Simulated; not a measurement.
MnS: geometry relaxation (part 2 of 2)

Continued. System: MnS (R-3m, 4 atoms in the cell). Method: DFT, PBE, plane waves, PAW, Ueff = 3.9 eV on Mn d, spin-polarised; cutoff 300 eV, 4×4×4 k-mesh, Gaussian smearing of 0.05 eV, collinear spins. The structure derives from an entry of the Crystallography Open Database. The settings are looser than a standard set-up, so the numbers are not reference values.

Geometry of the input (Å; fractional positions):
```
-2.6472  -2.6472  5.3309
-5.3309  -2.6472  2.6472
-2.6472  -5.3309  2.6472
Mn 0.0000  0.0000  0.0000
S  1.2500  -0.7500  -0.7500
Mn 0.5000  0.5000  0.5000
S  1.7500  -0.2500  -0.2500
```

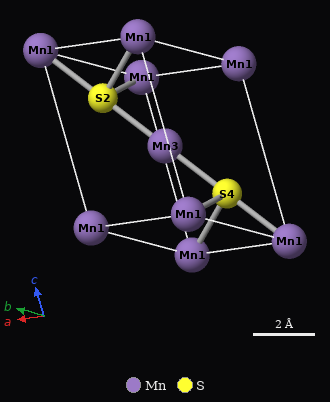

The geometry at step 1 of the log (ball-and-stick view of the reduced cell, seen at an oblique angle; atoms are numbered from 1 in the order of the input).

## Log, continued
```
SCF iter   1: F=—  HF=-9602.040679 eV  |F-HF|=—  |Δ(HF+E_count)|=         —  Δρ=1.51e-6 (↑1.51e-6 ↓1.51e-6)  dr2=8.87e-9  dr2_m=4.81e-11  M=0.000 μB ∫|m|=9.575 μB  β_m=0.30  ethr=1.67e-8  ⟨swp⟩=3.0  Hψ=5291  notcnv=0
preconditioner: auto → Resta (q_TF=auto, 2.469 Å⁻¹)  ε∞=5.7  [insulator: Δε(μ)=2.211 eV  Ē_g=9.960 eV  σ=0.050 eV  W_gap=1.00  n_scr=22 (ndim 8)  ℏωp=21.6 eV  f_vac=0.000  D(μ)=0.00/eV (n_scr^D=0)  ε∞_Penn≈5.7]
spin=Collinear: Resta preconditioning applied to the charge; magnetization (m = ρ↑ − ρ↓) channel mixes plain (no charge-response kernel on spin).
SCF iter   2: F=—  HF=-9602.040679 eV  |F-HF|=—  |Δ(HF+E_count)|=   2.43e-9  Δρ=1.25e-6 (↑1.25e-6 ↓1.25e-6)  dr2=5.93e-9  dr2_m=3.22e-11  M=0.000 μB ∫|m|=9.575 μB  β_m=0.65  ethr=2.11e-11  ⟨swp⟩=2.0  Hψ=1321  notcnv=0
SCF iter   3: F=—  HF=-9602.040679 eV  |F-HF|=—  |Δ(HF+E_count)|=   7.95e-9  Δρ=2.00e-7 (↑1.96e-7 ↓2.00e-7)  dr2=1.11e-10  dr2_m=6.30e-12  M=0.000 μB ∫|m|=9.575 μB  β_m=0.61  ethr=1.41e-11  ⟨swp⟩=2.0  Hψ=1162  notcnv=0
SCF iter   4: F=—  HF=-9602.040679 eV  |F-HF|=—  |Δ(HF+E_count)|=  5.28e-11  Δρ=8.98e-8 (↑8.98e-8 ↓8.68e-8)  dr2=8.23e-12  dr2_m=2.17e-12  M=0.000 μB ∫|m|=9.575 μB  β_m=0.77  ethr=1.00e-12  ⟨swp⟩=1.5  Hψ=918  notcnv=0
SCF iter   5: F=—  HF=-9602.040679 eV  |F-HF|=—  |Δ(HF+E_count)|=  5.46e-12  Δρ=1.73e-8 (↑1.73e-8 ↓1.60e-8)  dr2=4.94e-13  dr2_m=4.10e-14  M=0.000 μB ∫|m|=9.575 μB  β_m=0.76  ethr=1.00e-12  ⟨swp⟩=1.0  Hψ=832  notcnv=0
SCF iter   6: F=—  HF=-9602.040679 eV  |F-HF|=—  |Δ(HF+E_count)|=  1.82e-12  Δρ=5.86e-9 (↑5.13e-9 ↓5.86e-9)  dr2=1.02e-13  dr2_m=3.19e-15  M=0.000 μB ∫|m|=9.575 μB  β_m=0.86  ethr=1.00e-12  ⟨swp⟩=1.0  Hψ=832  notcnv=0
SCF iter   7: F=—  HF=-9602.040679 eV  |F-HF|=—  |Δ(HF+E_count)|=    0.00e0  Δρ=1.50e-9 (↑1.40e-9 ↓1.50e-9)  dr2=7.16e-15  dr2_m=1.06e-16  M=0.000 μB ∫|m|=9.575 μB  β_m=0.86  ethr=1.00e-12  ⟨swp⟩=1.1  Hψ=1799  notcnv=0
Mixer restart at iter 7: flushing history
SCF iter   8: F=—  HF=-9602.040679 eV  |F-HF|=—  |Δ(HF+E_count)|=         —  Δρ=1.91e-9 (↑1.88e-9 ↓1.91e-9)  dr2=1.43e-14  dr2_m=1.06e-16  M=0.000 μB ∫|m|=9.575 μB  β_m=0.86  ethr=1.00e-12  ⟨swp⟩=1.0  Hψ=832  notcnv=0
SCF iter   9: F=-9602.040679 eV  HF=-9602.040679 eV  |F-HF|=7.28e-12  |Δ(HF+E_count)|=  3.22e-10  Δρ=9.32e-8 (↑9.30e-8 ↓9.32e-8)  dr2=1.61e-11  dr2_m=3.44e-12  M=0.000 μB ∫|m|=9.575 μB  ethr=1.00e-12  ⟨swp⟩=2.8  Hψ=1271  notcnv=0
SCF 2 converged in 9 iterations: F = -9602.040679 eV  dr2 = 1.61e-11
  greatest PAW one-centre occupation: 1.004 electrons in one spin orbital (limit 2), on the Mn atom at site 0 (counted from 0), in its partial waves of l = 1
relax step   2: F+E_penalty+E_count = -9602.04067937 eV  Δ(F+E_penalty+E_count) = -1.774e-9 eV  max|allowed force component| = 2.707e-8 eV/Å  Δτ_max = 0.0000 Å  P = -2.725 GPa  Ω = 76.525 Å³  fix = [volume]  reactions: volume -2.725 GPa  stress off target by 3.38e-2 GPa on what of the cell is left free  SCF on the basis re-selected at this cell (its energy is not comparable with the rows above)  (9 SCF iters)
basis re-selected at this cell: Δ(F+E_penalty+E_count) = -1.774e-9 eV, ΔP = -0.000 GPa vs the last step (what re-selecting the basis moved, of the pressure what is left beyond the Pulay correction that the steps carried, after the strain that the cell walked since its last selection, with what the two solves' SCF thresholds leave and, on support functions, any second-order correction that the steps lacked; it is no measure of the basis error at this ecutwfc). This SCF's stress stands 3.38e-2 GPa from its target on what of the cell is left free (relax.cell.stress_tol is 1.00e-1 GPa) and its largest allowed force component is 2.71e-8 eV/Å (relax.f_tol is 1.00e-2 eV/Å): within both
SCF converged after 9 iterations
Magnetization: 0.0000 μB (21.0000 up, 21.0000 down)
Absolute magnetization: 9.5768 μB (∫|ρ↑−ρ↓|, with the PAW one-centre terms)
Spin contamination: 4.9517 ħ² per cell (⟨S²⟩ above its minimum at these occupations)
Per-site moments (μB) at R_I (Å): [(4.493355554770989, 1.1032678242069545), (-6.630896726819888e-10, 1.1032678215951683), (-4.493355549345531, 1.1032678215951652), (-6.630898280229259e-10, 1.1032678215951652)]
Free energy (F): -9602.040679 eV
Harris-Foulkes:  -9602.040679 eV  (|F-HF|=7.28e-12)
Internal energy: -9602.040679 eV  (E = F + TS)
E sigma→0 (E₀):  -9602.040679 eV
Fermi energy:    9.389449 eV
--- Per-component energies (eV) ---
  E_band       = -664.166037
  E_kinetic    = 807.319405
  E_local      = -5063.242023  (includes V_loc(G=0)·N_el)
  E_nonlocal   = 568.302465
  E_hartree    = 2068.290224
  E_xc         = -414.228205
  E_vxc        = -455.910338  (∫ρ·V_xc dr)
  E_hubbard    = 1.077337  (on-site DFT+U / exact-exchange correction)
  E_vhub       = -18.353666  (the Hubbard potential's part of the band-sum identity)
  E_paw        = -3820.132889  (= ΣΔE_a)
  E_vpaw       = -638.862018  (= ΣTr[D̂ρ^β])
  E_aug_tail   = -0.000028  (compensation charges beyond the density's cutoff)
  E_ewald      = -3749.426966
  E_smearing   = -0.000000  (= −TS)
  E_closure    = 0.000000  (closes the sum)
  Σ components = -9602.040679   (vs F -9602.040679, Δ=0.00e0)
--- Specified on-site occupations, and those of the state reported ---
  electrons in the specified blocks: 10.5329 specified, 10.5171 found
  site 0 (l=d) ↓: largest change of an orbital's occupation 0.0035; electrons 0.2893 specified, 0.2798 found; spectral distance 0.0052
  site 2 (l=d) ↑: largest change of an orbital's occupation 0.0035; electrons 0.2893 specified, 0.2798 found; spectral distance 0.0052
  site 0 (l=d) ↑: largest change of an orbital's occupation 0.0005; electrons 4.9771 specified, 4.9788 found; spectral distance 0.0008
  site 2 (l=d) ↓: largest change of an orbital's occupation 0.0005; electrons 4.9771 specified, 4.9788 found; spectral distance 0.0008
--- Forces (eV/Å), atoms counted from 1 ---
  atom   1  Mn     0.00000000     0.00000000    -0.00000000
  atom   2  S     -0.00000003    -0.00000003     0.00000003
  atom   3  Mn     0.00000000     0.00000000     0.00000000
  atom   4  S      0.00000003     0.00000003    -0.00000003
  max |Σ_I F_I| component: 6.62e-24 eV/Å
--- Stress (GPa, compression-positive) ---
       -2.724916       0.016903      -0.016903
        0.016903      -2.724916      -0.016903
       -0.016903      -0.016903      -2.724916
  P = ⅓ Tr σ = -2.7249 GPa (-27.249 kbar)
--- Band table (eV; the first three rows and the last of 26) ---
  k-point 0 ↑: bands = ["-73.3031", "-68.3421", "-42.0322", "-42.0213", "-42.0213", "-37.1613", "-37.1549", "-37.1549", "-4.5573", "-3.3833", "2.5784", "3.2490", "3.2490", "3.7529", "3.7529", "4.4564", "7.5258", "7.5258", "7.6731", "7.6731", "7.7559", "10.8995", "11.6885", "11.6885", "11.7694", "12.2017", "12.3094", "12.3094", "14.8025", "14.8025", "17.5996", "18.0604"]
  k-point 1 ↑: bands = ["-73.3030", "-68.3419", "-42.0316", "-42.0230", "-42.0211", "-37.1606", "-37.1575", "-37.1552", "-4.1040", "-3.3101", "2.9764", "3.3523", "3.3600", "3.5610", "3.7645", "4.5908", "5.6674", "5.9900", "6.9088", "7.6182", "7.6488", "11.4098", "11.4284", "11.9801", "12.0770", "12.1320", "13.1735", "13.6065", "15.2727", "15.8525", "16.3584", "16.4745"]
  k-point 2 ↑: bands = ["-73.3029", "-68.3417", "-42.0310", "-42.0238", "-42.0217", "-37.1601", "-37.1596", "-37.1560", "-3.4691", "-3.2996", "2.8775", "3.2147", "3.3166", "3.9501", "3.9897", "4.0856", "4.9980", "5.5604", "6.3362", "6.9722", "7.5363", "11.1585", "11.8706", "12.1030", "12.1658", "12.3279", "12.3848", "13.1459", "15.1501", "15.4717", "16.9835", "17.2189"]
  k-point 12 ↓: bands = ["-73.3031", "-68.3420", "-42.0317", "-42.0204", "-42.0204", "-37.1609", "-37.1543", "-37.1543", "-4.0747", "-4.0171", "3.1837", "3.2727", "3.2727", "3.7569", "3.7569", "5.2271", "5.5640", "6.9806", "6.9806", "8.2842", "8.2842", "11.3780", "11.5780", "11.5780", "12.1152", "12.1152", "12.6641", "13.2742", "16.0275", "16.5348", "16.5348", "16.6297"]
Occupation matrices written to [file]
--- Relaxed structure (1 steps of the walk, 1 accepted, 1 SCFs on fresh bases) ---
  F+E_penalty+E_count = -9602.04067937 eV   max|allowed force component| = 2.707e-8 eV/Å   (the final SCF, on the basis selected at the relaxed cell)
  cell:  # Å, volume = 76.5245 Å³
    - [-2.6471956866, -2.6471956866, 5.3308738699]
    - [-5.3308738699, -2.6471956866, 2.6471956866]
    - [-2.6471956866, -5.3308738699, 2.6471956866]
  atoms:
    - { symbol: Mn, position: [0.0, 0.0, 0.0] }
    - { symbol: S, position: [1.2499999997, -0.7500000003, -0.7500000003] }
    - { symbol: Mn, position: [0.4999999999999998, 0.4999999999999998, 0.4999999999999998] }
    - { symbol: S, position: [1.7500000003000005, -0.2499999997000002, -0.2499999997000002] }
--- Löwdin populations: 4 sites ---
  site symbol       q [e]    m [muB]
     0     Mn     13.8362     4.7281
     1      S      7.0328    -0.0000
     2     Mn     13.8362    -4.7281
     3      S      7.0328    -0.0000
  spilling = 0.006242 (of n_electrons = 42.000000)
```

## File populations.tsv
```
# site	symbol	l	j	q_up	q_dn
# orbitals = lowdin
# n_electrons = 42.000000
# spilling = 0.006242
# projection_atom_Mn: [Ne] 3s2 3p6 3d5 4s2
# projection_atom_S: [Ne] 3s2 3p4
0	Mn	0_3S	-	0.999828	0.999890
0	Mn	0_4S	-	0.302931	0.255954
0	Mn	1_3P	-	2.999515	2.999526
0	Mn	2_3D	-	4.979871	0.298648
1	S	0_3S	-	0.926060	0.926060
1	S	1_3P	-	2.590317	2.590317
2	Mn	0_3S	-	0.999890	0.999828
2	Mn	0_4S	-	0.255954	0.302931
2	Mn	1_3P	-	2.999526	2.999515
2	Mn	2_3D	-	0.298648	4.979871
3	S	0_3S	-	0.926060	0.926060
3	S	1_3P	-	2.590317	2.590317
```

## Trajectory as extended XYZ (Å, eV, eV/Å), 2 frames, from step=1 to step=2
```
4
Lattice="-2.6472 -2.6472 5.3309 -5.3309 -2.6472 2.6472 -2.6472 -5.3309 2.6472" Properties=species:S:1:pos:R:3:forces:R:3 step=1 energy=-9602.04068 pressure_GPa=-2.72
Mn    0.0000    0.0000    0.0000    0.0000   0.0000   0.0000
S     2.6746    2.6746    2.6928    0.0000   0.0000   0.0000
Mn   -5.3126   -5.3126    5.3126    0.0000   0.0000   0.0000
S    -2.6381   -2.6381    8.0054    0.0000   0.0000   0.0000
4
Lattice="-2.6472 -2.6472 5.3309 -5.3309 -2.6472 2.6472 -2.6472 -5.3309 2.6472" Properties=species:S:1:pos:R:3:forces:R:3 step=2 energy=-9602.04068 pressure_GPa=-2.72
Mn    0.0000    0.0000    0.0000    0.0000   0.0000   0.0000
S     2.6746    2.6746    2.6928    0.0000   0.0000   0.0000
Mn   -5.3126   -5.3126    5.3126    0.0000   0.0000   0.0000
S    -2.6381   -2.6381    8.0054    0.0000   0.0000   0.0000
```

## Summary

| quantity | value |
| --- | --- |
| outcome | converged |
| space group (tolerance 0.01 Å) | R-3m (166) |
| electrons treated | 42 |
| free energy | −9602.0407 eV |
| Fermi energy | 9.389 eV |
| gap on the k-point mesh | 2.21 eV |
| net moment of the cell | 0.00 μB |
| integrated absolute moment | 9.58 μB |
| pressure | −2.72 GPa |
| final volume | 76.52 Å³ |
| largest force (length of the vector) at the end | under 0.001 eV/Å |
| final cell | a = 6.514 Å, b = 6.514 Å, c = 6.514 Å, α = 33.87°, β = 33.87°, γ = 33.87° |
| wall time | 14 s |
| peak memory | 0.36 GiB |

## Notes

Settings chosen away from the usual ones: volume x 1.040. These settings are looser than, or depart from, a standard set-up, so the numbers are not reference values for this system. Notes on the run: the cutoff is below the recommended one.

Hardware: one thread of Arm Neoverse N1. The host was shared, and the program was a development build.
